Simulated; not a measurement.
**Two runs on TaN**

System: TaN (2 atoms in the cell).
Method of run 1: Kohn-Sham DFT of a periodic cell, PBE, built-in PAW, no spin polarisation.

The structure derives from an entry of the Crystallography Open Database. Text and figures count atoms from 1; the logs count them from 0 in places.

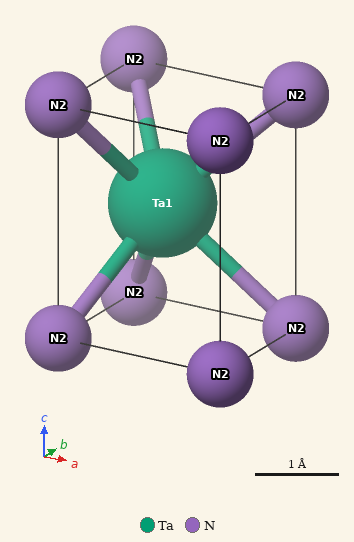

**Figure 1.** The structure as given in the input (ball-and-stick view of the cell of the calculation, seen slightly off an axis; atoms are numbered from 1 in the order of the input). Near neighbours in the crystal (not all of them lie inside the picture): Ta has 6 N at 2.23 Å and 8 Ta at 2.88 to 2.94 Å; N has 6 Ta at 2.23 Å.

## Input file, run 1
```yaml
crystal:
  lattice:
    - [2.93800111, 0.0, 0.0]
    - [-1.46900055, 2.5443836, 0.0]
    - [0.0, 0.0, 2.88300221]
  atoms:
    - { symbol: Ta, position: [0.3333333333, 0.6666666667, 0.5] }
    - { symbol: "N", position: [0.0, 0.0, 0.0] }
hamiltonian:
  xc: pbe
  pseudopotentials: { kind: paw }
kpoints:
  mp_grid: { grid: [10, 10, 9] }
scf:
  occupations: { method: fermi_dirac, width: 0.05 }
output:
  forces: true
  stress: true
  eigenvalues: true
relax:
  f_tol: 0.01
  max_steps: 40
  cell: { stress_tol: 0.05 }
```

Launched with:
```bash
dft run input.yaml --threads 2 --pin off --max-ram 5632MiB --backend cpu --events-out ev --progress --plain --runs-dir out
```

Hardware: 2 threads of Arm Neoverse V2, 24 GiB of memory available, shared host.

## Output, shortened to warnings, some set-up lines, iterations and results (run 1)
```
Basis set: ecut = 420 eV, 405 PW (Γ), exchange–correlation on 40×40×40 points (8 copies of the dense FFT grid, shifted against one another)
Symmetry: 12 space group operations
k-points: 70 of 900 (time reversal used)
Initial density: superposition of atomic densities (neutral atoms: chi_scale 0, normalization atom), corrected by the library's trained network
[...]
SCF iter   1: F=—  HF=-10318.524124 eV  |F-HF|=—  |Δ(HF+E_count)|=         —  Δρ=7.95e-3  dr2=6.03e-3  ethr=1.77e-3  ⟨swp⟩=6.0  Hψ=4682  notcnv=0
SCF iter   2: F=—  HF=-10318.525305 eV  |F-HF|=—  |Δ(HF+E_count)|=   1.18e-3  Δρ=3.92e-3  dr2=1.29e-3  ethr=3.35e-5  ⟨swp⟩=2.0  Hψ=1666  notcnv=0
SCF iter   3: F=—  HF=-10318.525843 eV  |F-HF|=—  |Δ(HF+E_count)|=   5.38e-4  Δρ=2.95e-4  dr2=9.94e-6  ethr=7.16e-6  ⟨swp⟩=2.4  Hψ=1407  notcnv=0
SCF iter   4: F=—  HF=-10318.525855 eV  |F-HF|=—  |Δ(HF+E_count)|=   1.20e-5  Δρ=6.53e-5  dr2=2.80e-7  ethr=5.52e-8  ⟨swp⟩=2.0  Hψ=1527  notcnv=0
SCF iter   5: F=-10318.525855 eV  HF=-10318.525855 eV  |F-HF|=2.74e-8  |Δ(HF+E_count)|=   3.47e-7  Δρ=1.68e-5  dr2=1.74e-8  ethr=1.55e-9  ⟨swp⟩=2.0  Hψ=1194  notcnv=0
[... 50 lines ...]
SCF iter   6: F=-10318.530056 eV  HF=-10318.530056 eV  |F-HF|=3.64e-12  |Δ(HF+E_count)|=  3.64e-12  Δρ=1.62e-8  dr2=4.90e-14  ethr=1.00e-12  ⟨swp⟩=1.0  Hψ=910  notcnv=0
SCF iter   7: F=-10318.530056 eV  HF=-10318.530056 eV  |F-HF|=1.09e-11  |Δ(HF+E_count)|=  7.28e-12  Δρ=8.33e-9  dr2=1.19e-14  ethr=1.00e-12  ⟨swp⟩=1.0  Hψ=910  notcnv=0
SCF iter   8: F=-10318.530056 eV  HF=-10318.530056 eV  |F-HF|=3.64e-12  |Δ(HF+E_count)|=  7.28e-12  Δρ=4.23e-9  dr2=3.25e-15  ethr=1.00e-12  ⟨swp⟩=2.6  Hψ=2491  notcnv=0
SCF 7 converged in 8 iterations: F = -10318.530056 eV  dr2 = 3.25e-15
relax step   7: F+E_penalty+E_count = -10318.53005577 eV  Δ(F+E_penalty+E_count) = -2.635e-6 eV  max|allowed force component| = 4.626e-17 eV/Å  Δτ_max = 0.0000 Å  P = +0.000 …
basis re-selected at this cell: Δ(F+E_penalty+E_count) = -2.635e-6 eV, ΔP = +0.000 GPa vs the last step (what re-selecting the basis moved, of the pressure what is left beyond the Pulay correction that the steps carried, after the strain that the cell walked since its last selection, with what the …
SCF converged after 8 iterations
Free energy (F): -10318.530056 eV
Harris-Foulkes:  -10318.530056 eV  (|F-HF|=3.64e-12)
Internal energy: -10318.529735 eV  (E = F + TS)
E sigma→0 (E₀):  -10318.529895 eV
Entropy (-TS):   -0.000321 eV (-0.160 meV/atom)
Fermi energy:    20.014482 eV
--- Per-component energies (eV) ---
  E_band       = -57.083318
  E_kinetic    = 498.774075
  E_local      = -611.984148  (includes V_loc(G=0)·N_el)
  E_nonlocal   = 59.575853
  E_hartree    = 205.651268
  E_xc         = -279.824688
  E_vxc        = -282.204127  (∫ρ·V_xc dr)
  E_paw        = -8524.118253  (= ΣΔE_a)
  E_vpaw       = -132.547719  (= ΣTr[D̂ρ^β])
  E_aug_tail   = 0.000210  (compensation charges beyond the density's cutoff)
  E_ewald      = -1666.604052
  E_smearing   = -0.000321  (= −TS)
  E_closure    = -0.000000  (closes the sum)
  Σ components = -10318.530056   (vs F -10318.530056, Δ=0.00e0)
--- Forces (eV/Å), atoms counted from 1 ---
  atom   1  Ta     0.00000000     0.00000000     0.00000000
  atom   2  N      0.00000000     0.00000000     0.00000000
  max |Σ_I F_I| component: 2.22e-16 eV/Å
--- Stress (GPa, compression-positive) ---
        0.000275       0.000000       0.000000
        0.000000       0.000275       0.000000
        0.000000       0.000000      -0.000150
  P = ⅓ Tr σ = 0.0001 GPa (0.001 kbar)
--- Relaxed structure (5 steps of the walk, 5 accepted, 2 SCFs on fresh bases) ---
  F+E_penalty+E_count = -10318.53005577 eV   max|allowed force component| = 4.626e-17 eV/Å   (the final SCF, on the basis selected at the relaxed cell)
  cell:  # Å, volume = 21.8421 Å³
    - [2.9503299710295594, -2.898865166109845e-9, 0.0]
    - [-1.4751649830042888, 2.555060705907638, 0.0]
    - [0.0, 0.0, 2.8974938271220485]
  atoms:
    - { symbol: Ta, position: [0.3333333333333333, 0.6666666666666666, 0.5] }
    - { symbol: N, position: [0.0, -2.7755575615628914e-17, 0.0] }
```

The input of run 2 differs as follows (lines with − go, lines with + come):
```diff
-  xc: pbe
+  xc: lda
-  mp_grid: { grid: [10, 10, 9] }
+  mp_grid: { grid: [7, 7, 7] }
```

What does this change do to the results?

The total energies belong to different methods, so their difference says nothing on which is more stable or more accurate. The volume per atom goes from 10.92 to 10.43 Å³. The functional changes from PBE to LDA. The SCF takes 52 iterations over all geometry steps against 46. The irreducible k-points go from 70 to 32. On the same kind of shared host run 2 took about 0.61 times as long.

## Output, shortened to warnings, some set-up lines, iterations and results (run 2)
```
Basis set: ecut = 420 eV, 405 PW (Γ)
Symmetry: 12 space group operations
k-points: 32 of 343 (time reversal used)
Initial density: superposition of atomic densities (neutral atoms: chi_scale 0, normalization atom), corrected by the library's trained network
[...]
SCF iter   1: F=—  HF=-10059.258295 eV  |F-HF|=—  |Δ(HF+E_count)|=         —  Δρ=1.53e-2  dr2=5.40e-2  ethr=1.77e-3  ⟨swp⟩=6.1  Hψ=2155  notcnv=0
SCF iter   2: F=—  HF=-10059.247949 eV  |F-HF|=—  |Δ(HF+E_count)|=   1.03e-2  Δρ=5.82e-3  dr2=7.37e-3  ethr=3.00e-4  ⟨swp⟩=2.0  Hψ=756  notcnv=0
SCF iter   3: F=—  HF=-10059.246307 eV  |F-HF|=—  |Δ(HF+E_count)|=   1.64e-3  Δρ=7.49e-4  dr2=6.96e-5  ethr=4.09e-5  ⟨swp⟩=2.5  Hψ=547  notcnv=0
SCF iter   4: F=—  HF=-10059.246295 eV  |F-HF|=—  |Δ(HF+E_count)|=   1.27e-5  Δρ=1.17e-4  dr2=1.18e-6  ethr=3.87e-7  ⟨swp⟩=2.4  Hψ=593  notcnv=0
SCF iter   5: F=-10059.246295 eV  HF=-10059.246295 eV  |F-HF|=3.61e-9  |Δ(HF+E_count)|=   1.56e-7  Δρ=1.45e-5  dr2=1.47e-8  ethr=6.56e-9  ⟨swp⟩=2.7  Hψ=645  notcnv=0
[... 58 lines ...]
SCF iter   5: F=-10059.271757 eV  HF=-10059.271757 eV  |F-HF|=0.00e0  |Δ(HF+E_count)|=  5.46e-12  Δρ=7.89e-9  dr2=9.74e-15  ethr=1.00e-12  ⟨swp⟩=1.0  Hψ=416  notcnv=0
SCF iter   6: F=-10059.271757 eV  HF=-10059.271757 eV  |F-HF|=5.46e-12  |Δ(HF+E_count)|=  1.82e-12  Δρ=4.25e-9  dr2=3.73e-15  ethr=1.00e-12  ⟨swp⟩=1.0  Hψ=416  notcnv=0
SCF iter   7: F=-10059.271757 eV  HF=-10059.271757 eV  |F-HF|=1.82e-12  |Δ(HF+E_count)|=  3.64e-12  Δρ=9.50e-10  dr2=2.15e-16  ethr=1.00e-12  ⟨swp⟩=2.6  Hψ=1143  notcnv=0
SCF 8 converged in 7 iterations: F = -10059.271757 eV  dr2 = 2.15e-16
relax step   8: F+E_penalty+E_count = -10059.27175696 eV  Δ(F+E_penalty+E_count) = +1.917e-5 eV  max|allowed force component| = 1.295e-16 eV/Å  Δτ_max = 0.0000 Å  P = -0.002 …
basis re-selected at this cell: Δ(F+E_penalty+E_count) = +1.917e-5 eV, ΔP = -0.001 GPa vs the last step (what re-selecting the basis moved, of the pressure what is left beyond the Pulay correction that the steps carried, after the strain that the cell walked since its last selection, with what the …
SCF converged after 7 iterations
Free energy (F): -10059.271757 eV
Harris-Foulkes:  -10059.271757 eV  (|F-HF|=1.82e-12)
Internal energy: -10059.271493 eV  (E = F + TS)
E sigma→0 (E₀):  -10059.271625 eV
Entropy (-TS):   -0.000264 eV (-0.132 meV/atom)
Fermi energy:    20.694236 eV
--- Per-component energies (eV) ---
  E_band       = -45.349966
  E_kinetic    = 501.702119
  E_local      = -588.351179  (includes V_loc(G=0)·N_el)
  E_nonlocal   = 67.266393
  E_hartree    = 198.071267
  E_xc         = -278.504153
  E_vxc        = -282.872981  (∫ρ·V_xc dr)
  E_paw        = -8267.734790  (= ΣΔE_a)
  E_vpaw       = -139.237072  (= ΣTr[D̂ρ^β])
  E_aug_tail   = 0.000220  (compensation charges beyond the density's cutoff)
  E_ewald      = -1692.060318
  E_core_change = 0.338947  (= ΣΔE_core)
  E_smearing   = -0.000264  (= −TS)
  E_closure    = -0.000000  (closes the sum)
  Σ components = -10059.271757   (vs F -10059.271757, Δ=0.00e0)
--- Forces (eV/Å), atoms counted from 1 ---
  atom   1  Ta    -0.00000000     0.00000000    -0.00000000
  atom   2  N     -0.00000000     0.00000000     0.00000000
  max |Σ_I F_I| component: 6.29e-16 eV/Å
--- Stress (GPa, compression-positive) ---
       -0.001913      -0.000000       0.000000
       -0.000000      -0.001913      -0.000000
        0.000000      -0.000000      -0.001996
  P = ⅓ Tr σ = -0.0019 GPa (-0.019 kbar)
--- Relaxed structure (6 steps of the walk, 6 accepted, 2 SCFs on fresh bases) ---
  F+E_penalty+E_count = -10059.27175696 eV   max|allowed force component| = 1.295e-16 eV/Å   (the final SCF, on the basis selected at the relaxed cell)
  cell:  # Å, volume = 20.8675 Å³
    - [2.9078572588805227, -2.8571333365696593e-9, 0.0]
    - [-1.4539286269659113, 2.5182782581980825, 0.0]
    - [0.0, 0.0, 2.8496609054023825]
  atoms:
    - { symbol: Ta, position: [0.3333333333333332, 0.6666666666666666, 0.49999999999999994] }
    - { symbol: N, position: [-3.0814879110195774e-33, -2.7755575615628914e-17, 0.0] }
```

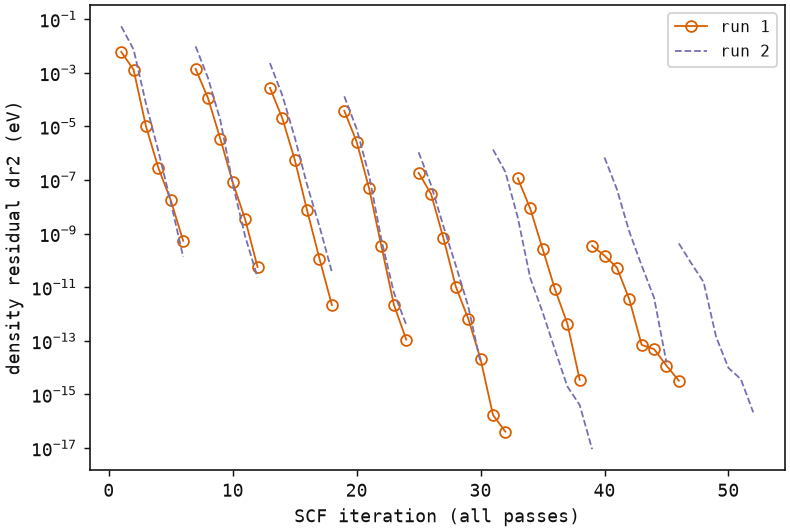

**Figure 2.** Convergence of the two runs: density residual dr2 against the SCF iteration. A break in a curve parts two SCF passes. Run 1 takes 46 iterations in all, and run 2 takes 52.

## The two runs side by side

| quantity | run 1 | run 2 |
| --- | --- | --- |
| outcome | converged | converged |
| free energy per atom (eV) | −5159.2650 | −5029.6359 |
| gap on the mesh (eV) | 0.00 | 0.00 |
| pressure (GPa) | 0.00 | 0.00 |
| volume per atom (Å³) | 10.92 | 10.43 |
| largest force (eV/Å) | 0.000 | 0.000 |
| SCF iterations | 46 | 52 |
| irreducible k-points | 70 | 32 |
| wall time (shared host) | 7.1 s | 4.3 s |

For both runs: Spin–orbit coupling is left out, which matters for Ta.
